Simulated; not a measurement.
# Fermi surface of MnRh in space group P4/mmm

```xyz
2
Lattice="2.7789 0.0000 0.0000 0.0000 2.7789 0.0000 0.0000 0.0000 3.5600" Properties=species:S:1:pos:R:3 pbc="T T T"
Mn    0.0000    0.0000    0.0000
Rh    1.3895    1.3895    1.7800
```

Method: DFT PBE, scalar-relativistic, plane waves, PAW; levels and slopes on a dense k mesh at the converged density. Collinear spin polarisation. Mesh 26×26×20, interpolated with the band slopes. Unrelaxed database geometry.

### 1. The sheets

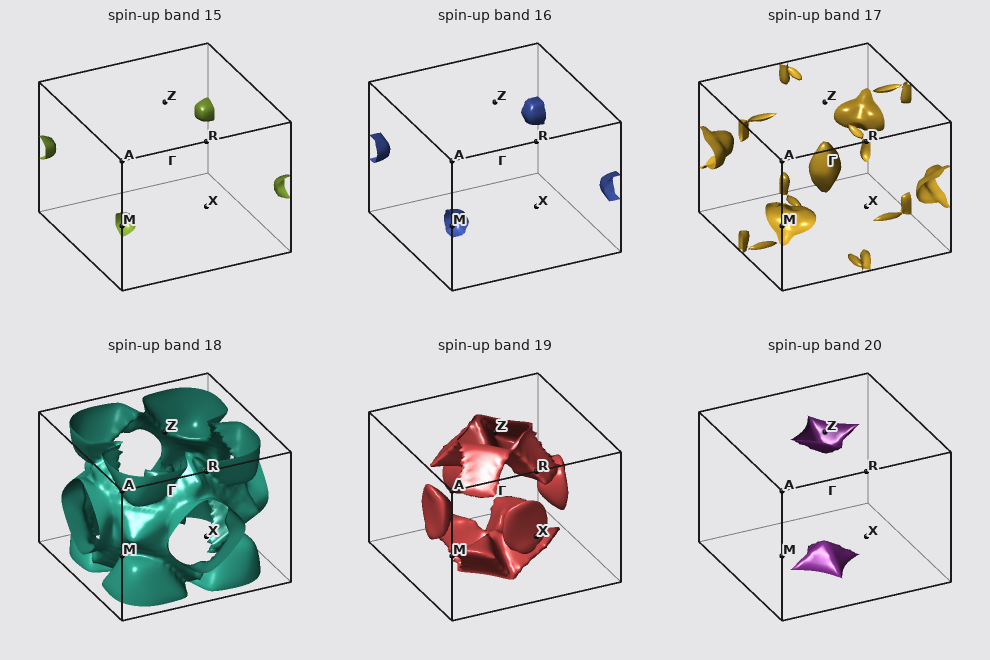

The figure shows the computed Fermi surface of this crystal. Each panel holds one band. The brighter face of a sheet looks towards empty states. Only the first six of 10 bands are drawn.

Question: Describe the Fermi surface sheet by sheet.

Answer: Ten bands cross the Fermi level; this is a three-dimensional metal.

Spin-up band 15: one hole pocket centred at M (0.30 % of the zone).
Spin-up band 16: one hole pocket centred at M (0.51 % of the zone).
Spin-up band 17: one hole pocket centred at M (1.7 % of the zone), one hole pocket centred at Γ (0.48 % of the zone) and two hole pockets centred at R (each 0.15 % of the zone).
Spin-up band 18: one hole pocket centred at Γ (1.0 % of the zone) and a sheet that is open in all directions, neither an electron nor a hole pocket (the band is filled at Z and X and empty at Γ, M, A and R).
Spin-up band 19: one electron pocket centred at Z (7.1 % of the zone) and four electron pockets on the Γ–X line (each 0.57 % of the zone).
Spin-up band 20: one electron pocket centred at Z (0.90 % of the zone).
A pocket cut by a face of the zone is counted once with the part on the opposite face.

### 2. The two spins

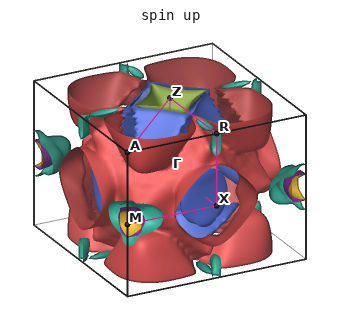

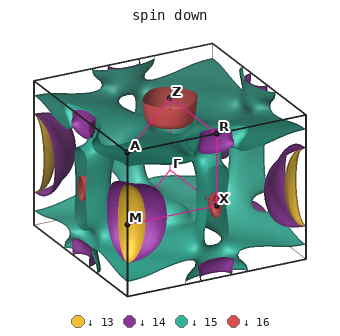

Spin-resolved Fermi surfaces of this crystal; the net moment is 3.4 μB per cell, and spin up is the majority channel.

Question: What is the spin polarisation of the states at the Fermi level?

Answer: Spin up has six and spin down four bands crossing, with 1.5 and 1.0 states/eV per cell, so (N↑ − N↓)/(N↑ + N↓) = 0.18.

### 3. Weight on the atoms

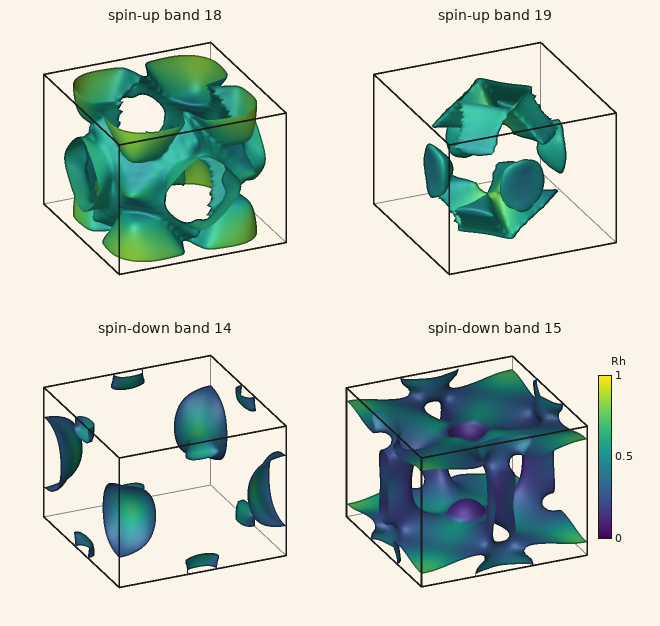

Fermi surface of this crystal (the four sheets of greatest area among ten bands), coloured by the weight of the states on Rh (Voronoi cells).

Question: How much Rh character do the sheets have, and what else?

Answer: Spin-up band 18: Rh (61 %) and Mn (39 %). Spin-up band 19: Rh (56 %) and Mn (44 %). Spin-down band 14: Mn (60 %) and Rh (40 %). Spin-down band 15: Mn (69 %) and Rh (31 %).

### 4. Cuts and bands

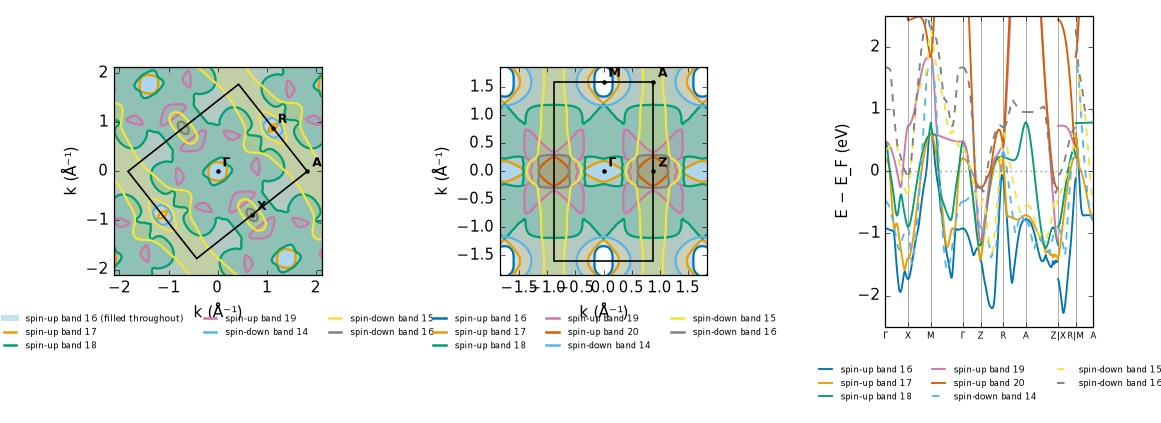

This crystal: cuts through the Fermi surface in the plane through Γ, A and R and the plane through Γ, Z and M, filled states shaded, and the bands that cross the Fermi level. Of the ten bands that cross, the eight with the highest density of states are drawn and listed.

Question: Give each band's level at the labelled points, in eV from the Fermi level.

Answer:
```json
{"band": "spin-up band 16", "Γ": "−0.92", "Z": "−1.43", "M": "+0.60", "A": "−0.77", "R": "−0.11", "X": "−1.73"}
{"band": "spin-up band 17", "Γ": "+0.21", "Z": "−1.43", "M": "+0.60", "A": "−0.70", "R": "+0.22", "X": "−1.40"}
{"band": "spin-up band 18", "Γ": "+0.48", "Z": "−1.18", "M": "+0.78", "A": "+0.79", "R": "+0.24", "X": "−0.89"}
{"band": "spin-up band 19", "Γ": "+0.48", "Z": "−1.12", "M": "+1.85", "A": "above", "R": "+0.39", "X": "+0.73"}
{"band": "spin-up band 20", "Γ": "above", "Z": "−0.27", "M": "+1.85", "A": "above", "R": "+0.41", "X": "+2.44"}
{"band": "spin-down band 14", "Γ": "−0.48", "Z": "−0.91", "M": "+1.69", "A": "−0.80", "R": "+0.32", "X": "−0.91"}
{"band": "spin-down band 15", "Γ": "+0.36", "Z": "−0.54", "M": "+2.29", "A": "−0.56", "R": "+0.63", "X": "−0.36"}
{"band": "spin-down band 16", "Γ": "+1.68", "Z": "−0.24", "M": "+2.29", "A": "+0.96", "R": "+0.71", "X": "−0.06"}
```

Negative values are filled states; "above" and "below" lie outside the plotted window.

### 5. Speeds

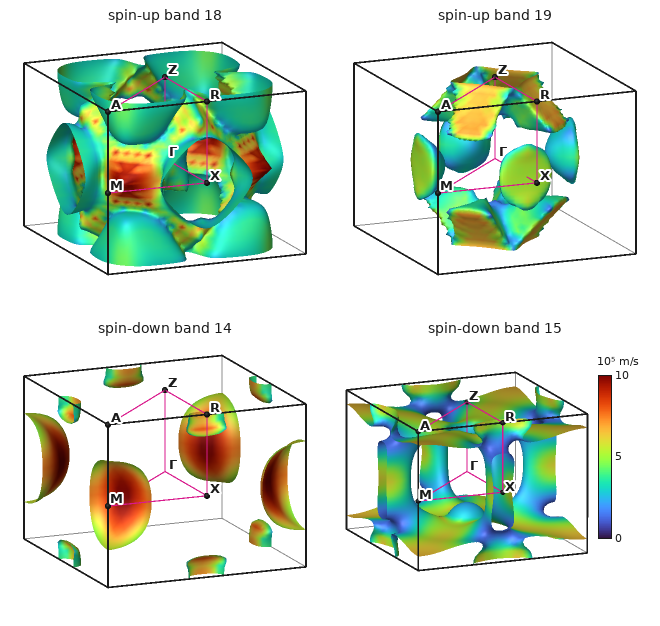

Fermi surface of this crystal (the four sheets of greatest area among ten bands), coloured by the Fermi speed.

Question: How fast are the electrons on each sheet?

Answer: Spin-up band 18: 2.7 to 9.2 × 10⁵ m/s over most of the sheet, 3.9 × 10⁵ m/s on average over states. Spin-up band 19: 2.1 to 6.9 × 10⁵ m/s over most of the sheet, 3.8 × 10⁵ m/s on average over states. Spin-down band 14: 3.5 to 9.8 × 10⁵ m/s over most of the sheet, 6.4 × 10⁵ m/s on average over states. Spin-down band 15: 1.4 to 6.3 × 10⁵ m/s over most of the sheet, 3.3 × 10⁵ m/s on average over states.

### 6. Quantum oscillations

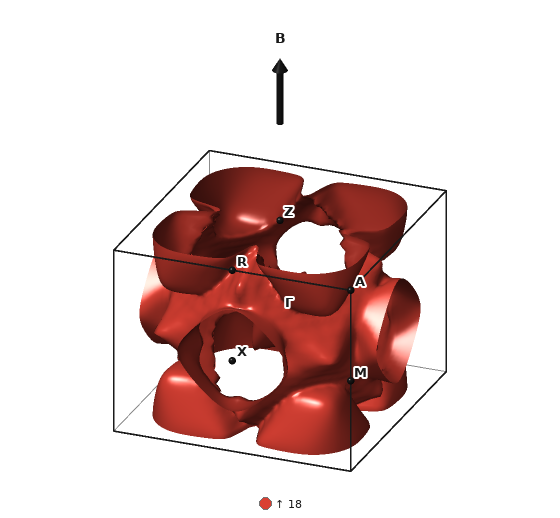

A band of this crystal with a closed pocket at the Fermi level (other bands may have more); the arrow B points along [001]. One band is drawn. The brighter face of a sheet looks towards empty states. Conventional cell: a = 2.78 Å, b = 2.78 Å, c = 3.56 Å, α = 90.00°, β = 90.00°, γ = 90.00°.

Question: Estimate the largest cross-section normal to [001], and the quantum-oscillation frequency for a field along [001], of the pocket of spin-up band 18 at Γ.

Answer: The hole pocket of spin-up band 18 at Γ: about 0.17 Å⁻², so F = ħA/2πe ≈ 1.8 kT; it holds 0.010 holes per cell.

The run ends with a net moment of 3.4 μB a cell, the order reached from its starting moments, not necessarily the lowest. Spin-orbit coupling is left out; with Rh it can split, shift or remove sheets. Necks and pockets thinner than about two mesh steps aren't resolved, so separate pockets may in truth be joined.

Time for the whole run: 61 s on 1 thread of Arm Neoverse V2 (shared host), peak memory 0.82 GiB.
